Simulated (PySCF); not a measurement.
## GW calculation of MgSe

System: MgSe (2 atoms in the cell).
Method: Kohn-Sham DFT of a periodic cell in Gaussian orbitals, PBE, DZVP-MOLOPT-HYB/GTH-HYB (UZH), evGW, no spin polarisation (PySCF 2.14.0).

The structure derives from an entry of the Crystallography Open Database.

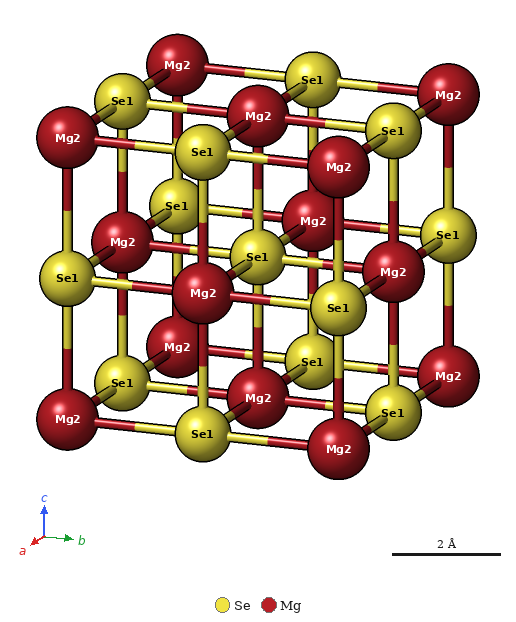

**Figure 1.** The structure (ball-and-stick view of the cell 4 times as large as that of the calculation, set on its symmetry axes, seen slightly off an axis; atoms are numbered from 1 in the order of the input). Near neighbours in the crystal (not all of them lie inside the picture): Se has 6 Mg at 2.73 Å; Mg has 6 Se at 2.73 Å.

Summary

| quantity | value |
| --- | --- |
| outcome | converged |
| space group (tolerance 0.01 Å) | Fm-3m (225) |
| electrons treated | 16 |
| free energy | −1982.6737 eV |
| total energy | −1982.6737 eV |
| quasiparticle gap | 3.37 eV |
| Fermi energy of the self-consistent step | 6.695 eV |
| gap on the k-point mesh | 1.32 eV |
| hardware | 4 threads of Arm Neoverse V2, 24 GiB of memory available, shared host |
| wall time | 6.5 min (CPU time 10 min) |
| peak memory | 0.61 GiB |

Remarks

Notes on the run: Even tempered Gaussians are generated as DF auxbasis for  Mg Se. Points of doubt noted for this run: coarse mesh; small mesh and basis. The k-point mesh may be coarse for a cell of this size, so the results may not be converged.

The input
```python
import json
import numpy as np
from pyscf.pbc import gto, scf, dft, df

cell = gto.Cell()
cell.basis = {'Mg': 'DZVP-MOLOPT-HYB-GTH-q10', 'Se': 'DZVP-MOLOPT-HYB-GTH-q6'}
cell.pseudo = {'Mg': 'GTH-HYB-q10', 'Se': 'GTH-HYB-q6'}
cell.fromfile('MgSe.cif')
cell.ke_cutoff = 400  # hartree
cell.exp_to_discard = 0.02
cell.precision = 1e-08
cell.max_memory = 5040  # MB
cell.verbose = 4
cell.build()

res = {}
kpts = cell.make_kpts([2, 2, 2])
mf = dft.KRKS(cell, kpts, xc='pbe')
mf = mf.density_fit()
mf.with_df._cderi = 'cderi.h5'  # three-centre integrals saved by an earlier run on this cell, basis and mesh
mf.conv_tol = 1e-08
mf.max_cycle = 60

mf.kernel()
res.update(converged=bool(mf.converged), e_tot=mf.e_tot, nelec=cell.nelectron, nao=cell.nao, mesh=list(map(int, cell.mesh)), a=cell.lattice_vectors().tolist(), coords=cell.atom_coords().tolist(),
           mo_energy=[np.real(x).tolist() for x in mf.mo_energy], mo_occ=[np.real(x).tolist() for x in mf.mo_occ])
import h5py
print('fit functions by k pair:', sorted({v['0'].shape[0] for v in h5py.File(mf.with_df._cderi)['j3c'].values()}))
res.update(kpts=cell.get_scaled_kpts(kpts).tolist())
res['parts'] = {k: float(np.real(v)) for k, v in mf.scf_summary.items() if np.isscalar(v)}
json.dump(res, open('results.json', 'w'))
if not mf.converged:
    raise SystemExit('SCF not converged')

print('levels (eV)')
for i, kp in enumerate(res['kpts'][:40]):
    print('k %7.4f %7.4f %7.4f  ' % tuple(kp), ' '.join('%.3f' % (x * 27.211386) for x in res['mo_energy'][i][:13]))

# Mulliken populations
dm, s = np.asarray(mf.make_rdm1()), np.asarray(mf.get_ovlp())
sites = cell.aoslice_by_atom()[:, 2:]
tot = np.einsum('kij,kji->i', dm, s).real / len(kpts)
res['mulliken'] = [cell.atom_charge(i) - tot[a0:a1].sum() for i, (a0, a1) in enumerate(sites)]
print('Mulliken charges', np.round(res['mulliken'], 5))

from pyscf.pbc.gw.krevgw import KREVGW
gw = KREVGW(mf)
gw.fc = True
gw.conv_tol = 1e-3
gw.max_cycle = 25
gw.kernel()
res['post_converged'] = bool(gw.converged)
res['qp'] = np.asarray(gw.mo_energy).real.tolist()
res['done'] = True
json.dump(res, open('results.json', 'w'))
```

File MgSe.cif
```
data_MgSe
_cell_length_a 3.85443906
_cell_length_b 3.85443906
_cell_length_c 3.85443906
_cell_angle_alpha 60.00000000
_cell_angle_beta 60.00000000
_cell_angle_gamma 60.00000000
_space_group_name_H-M_alt 'P1'
_space_group_name_Hall 'P 1'
_space_group_IT_number 1
loop_
_space_group_symop_operation_xyz
'x,y,z'
loop_
_atom_site_label
_atom_site_type_symbol
_atom_site_symmetry_multiplicity
_atom_site_Wyckoff_symbol
_atom_site_fract_x
_atom_site_fract_y
_atom_site_fract_z
_atom_site_occupancy
Se1 Se 1 a 0.5000000000 0.5000000000 0.5000000000 1
Mg1 Mg 1 a 0.0000000000 0.0000000000 0.0000000000 1
```

Launched with:
```bash
OMP_NUM_THREADS=4 python -u run.py > log
```

Output
```
Discarded 0 diffused primitive functions, 0 contracted functions

******** <class 'pyscf.pbc.dft.krks.KRKS'> ********
method = KRKS
initial guess = minao
damping factor = 0
level_shift factor = 0
DIIS = <class 'pyscf.scf.diis.CDIIS'>
diis_start_cycle = 1
diis_space = 8
diis_damp = 0
SCF conv_tol = 1e-08
SCF conv_tol_grad = None
SCF max_cycles = 60
direct_scf = True
direct_scf_tol = 1e-13

******** PBC SCF flags ********
N kpts = 8
Exchange divergence treatment (exxdiv) = ewald
    madelung (= occupied orbital energy shift) = 0.2225467370671692
    Total energy shift due to Ewald probe charge = -1/2 * Nelec*madelung = -1.78037389654
DF object = <pyscf.pbc.df.df.GDF object>
XC functionals = pbe
small_rho_cutoff = 0
radial grids:
    Treutler-Ahlrichs [JCP 102, 346 (1995); DOI:10.1063/1.469408] (M4) radial grids

becke partition: Becke, JCP 88, 2547 (1988); DOI:10.1063/1.454033
pruning grids: <function nwchem_prune>
grids dens level: 3
symmetrized grids: False
atomic radii adjust function: <function treutler_atomic_radii_adjust>
Set gradient conv threshold to 0.0001

******** <class 'pyscf.pbc.df.rsdf_builder._RSNucBuilder'> ********
mesh = [13 13 13] (2197 PWs)
ke_cutoff = 13.39405692407202
omega = 0.462001375967703
exclude_d_aux = False
exclude_dd_block = True
j2c_eig_always = False
has_long_range = True
tot grids = 39948
cell vol = 273.253136  sum(weights) = 273.201342
nelec by numeric integration = 15.999562110006135
init E= -71.5893420687227
  HOMO = 0.291661142769  LUMO = 0.302604327059  gap/eV = 0.29778
nelec by numeric integration = 15.999770308533963
cycle= 1 E= -72.6287399633445  delta_E= -1.04  |g|= 2.35  |ddm|= 14.2
  HOMO = 0.140939840653  LUMO = 0.306251697681  gap/eV = 4.49836
nelec by numeric integration = 15.999829786981756
cycle= 2 E= -72.7453654027716  delta_E= -0.117  |g|= 1.71  |ddm|= 12.2
  HOMO = 0.245080766796  LUMO = 0.300201762918  gap/eV = 1.49992
nelec by numeric integration = 15.999781346303564
cycle= 3 E= -72.8615742280427  delta_E= -0.116  |g|= 0.103  |ddm|= 3.64
  HOMO = 0.244920416871  LUMO = 0.294564293347  gap/eV = 1.35088
nelec by numeric integration = 15.999781105691934
cycle= 4 E= -72.8619030371295  delta_E= -0.000329  |g|= 0.0149  |ddm|= 0.194
  HOMO = 0.246137998596  LUMO = 0.294548180146  gap/eV = 1.31731
nelec by numeric integration = 15.99978047183788
cycle= 5 E= -72.8619148176618  delta_E= -1.18e-05  |g|= 0.00149  |ddm|= 0.0467
  HOMO = 0.246051663282  LUMO = 0.294581367026  gap/eV = 1.32056
nelec by numeric integration = 15.99978053777266
cycle= 6 E= -72.8619149403323  delta_E= -1.23e-07  |g|= 9.92e-06  |ddm|= 0.00405
  HOMO = 0.246052330528  LUMO = 0.294581273637  gap/eV = 1.32054
nelec by numeric integration = 15.999780537604913
cycle= 7 E= -72.8619149403375  delta_E= -5.14e-12  |g|= 2.56e-08  |ddm|= 2.98e-05
  HOMO = 0.246052334482  LUMO = 0.294581275487  gap/eV = 1.32054
```

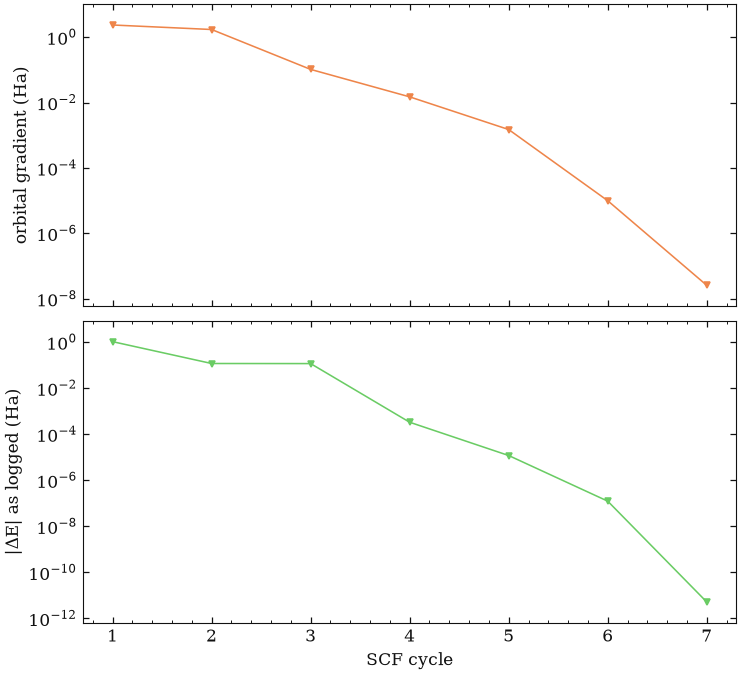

**Figure 2.** Convergence of the self-consistent field: orbital gradient and size of the energy change against the SCF cycle. The residual falls at every step.

```
nelec by numeric integration = 15.999780537605277
Extra cycle  E= -72.8619149403374  delta_E= 2.84e-14  |g|= 1.08e-08  |ddm|= 9.39e-08
converged SCF energy = -72.8619149403374
fit functions by k pair: [190]
levels (eV)
k  0.0000  0.0000  0.0000   -69.625 -36.658 -36.658 -36.658 -6.200 6.695 6.695 6.695 9.020 17.867 17.867 17.867 19.170
k  0.0000  0.0000  0.5000   -69.624 -36.662 -36.659 -36.659 -4.973 1.523 6.199 6.199 10.570 12.562 12.562 15.722 23.340
k  0.0000  0.5000  0.0000   -69.624 -36.662 -36.659 -36.659 -4.973 1.523 6.199 6.199 10.570 12.562 12.563 15.722 23.341
k  0.0000  0.5000  0.5000   -69.624 -36.661 -36.660 -36.660 -4.561 2.225 4.802 4.802 8.016 15.941 18.916 19.006 19.006
k  0.5000  0.0000 -0.0000   -69.624 -36.662 -36.659 -36.659 -4.973 1.523 6.199 6.199 10.570 12.562 12.562 15.722 23.341
k  0.5000  0.0000  0.5000   -69.624 -36.661 -36.660 -36.660 -4.561 2.225 4.802 4.802 8.016 15.941 18.916 19.006 19.006
k  0.5000  0.5000 -0.0000   -69.624 -36.661 -36.660 -36.660 -4.561 2.225 4.802 4.802 8.016 15.941 18.916 19.006 19.006
k  0.5000  0.5000  0.5000   -69.624 -36.662 -36.659 -36.659 -4.973 1.523 6.199 6.199 10.569 12.562 12.563 15.722 23.341
Mulliken charges [-0.90203  0.90203]

******** <class 'pyscf.pbc.gw.krevgw.KREVGW'> ********
method = KREVGW
GW nocc = 8, nvir = 14, nkpts = 8
density-fitting for exchange = False
finite size corrections = True
grids for finite size corrections = False
broadening parameter = 5.000e-03
number of grids = 100
analytic continuation method = pade
imaginary frequency cutoff = 5.0
Pade points = 18
Pade step ratio = 0.667
max cycle = 25
density matrix convergence tolerance = 1.00e-03
DIIS space = 20
DIIS start cycle = 0
DIIS file = None

ETB for Mg: l = 0, exps = 0.11154947847634 * 2^n , n = 0..9
ETB for Mg: l = 1, exps = 0.11154947847634 * 2^n , n = 0..9
ETB for Mg: l = 2, exps = 0.11154947847634 * 2^n , n = 0..9
ETB for Se: l = 0, exps = 0.19563948588364 * 2^n , n = 0..3
ETB for Se: l = 1, exps = 0.19563948588364 * 2^n , n = 0..3
ETB for Se: l = 2, exps = 0.19563948588364 * 2^n , n = 0..3
ETB for Se: l = 3, exps = 0.19563948588364 * 2^n , n = 0..3
ETB for Se: l = 4, exps = 0.19563948588364 * 2^n , n = 0..3

WARN: Even tempered Gaussians are generated as DF auxbasis for  Mg Se

Drop 0 primitive fitting functions
make aux basis, num shells = 50, num cGTOs = 190
auxcell.rcut 18.292546477045157

******** <class 'pyscf.pbc.df.rsdf_builder._RSGDFBuilder'> ********
mesh = [9 9 9] (729 PWs)
ke_cutoff = 5.952914188476453
omega = 0.3001352064493907
exclude_d_aux = True
exclude_dd_block = True
j2c_eig_always = False
has_long_range = True
EVGW cycle= 1  |delta G|= 3.0782e-03
EVGW cycle= 2  |delta G|= 6.4348e-03
EVGW cycle= 3  |delta G|= 2.7382e-03
EVGW cycle= 4  |delta G|= 1.5139e-03
EVGW cycle= 5  |delta G|= 1.0081e-03
EVGW cycle= 6  |delta G|= 7.3403e-04
EVGW converged.
```
